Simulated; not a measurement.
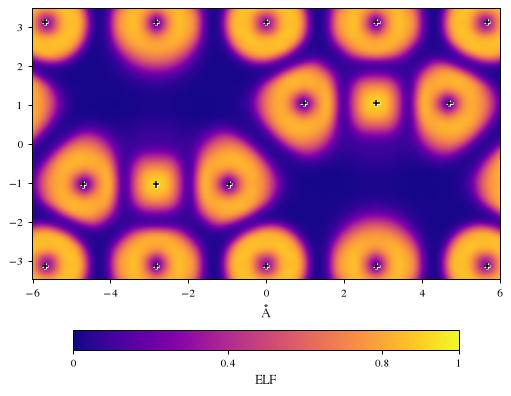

The ELF on a plane through atoms (crosses mark nuclei in the plane).

The calculation used DFT r2SCAN, scalar-relativistic, plane waves, PAW.

Candidates:
A. SnO$_{2}$, a = 4.76 Å, b = 4.76 Å, c = 3.20 Å, α = 90.00°, β = 90.00°, γ = 90.00°. Space group P4₂/mnm; a cell that goes back to a database of computed crystals (as listed there, or changed since), not necessarily the ambient phase.
B. CuBiSeO, a = 3.83 Å, b = 3.83 Å, c = 8.58 Å, α = 90.00°, β = 90.00°, γ = 90.00°. Space group P4/nmm; a structure from a database of computed crystals, not necessarily the ambient phase; changed on purpose from its base cell (volume × 0.91, shape and atoms relaxed); computed pressure about 10 GPa in this cell; computed without spin polarisation.
C. YMnO$_{3}$, a = 3.62 Å, b = 3.62 Å, c = 11.34 Å, α = 90.00°, β = 90.00°, γ = 120.00°. Space group P6₃/mmc; changed on purpose from its base cell (volume × 1.03, shape and atoms relaxed); computed pressure about −5 GPa in this cell; spin-polarised.

### Which system is this?

Candidate C: YMnO$_{3}$ on the (110) plane of the conventional cell, which holds Y, Mn and O. Mn–O (1.87 Å): the ELF peaks at about 0.85 in the valence shell of O, 0.6 Å from its nucleus, and is about 0.25 at the midpoint (no shared electron pair shows on this line). Y–O (2.30 Å): the ELF peaks at about 0.85 in the valence shell of O, 0.6 Å from its nucleus, and drops to about 0.10 between the two atoms: no localised pair shows between them.

Wall-clock times, where recorded: r2SCAN cell relaxation (6 atoms), 84 s on 2 threads of Intel Xeon at 2.7 GHz; r2SCAN fixed-volume relaxation (8 atoms), 2.3 min on 2 threads of Intel Xeon 6975P-C (Granite Rapids). Launch command: `dft run input.yaml --threads 2 --pin off --max-ram 5120MiB --backend cpu --events-out ev --progress --plain --runs-dir out`. This isn't a like-for-like benchmark. The hosts were shared, so the times are rough. The program was a development build.
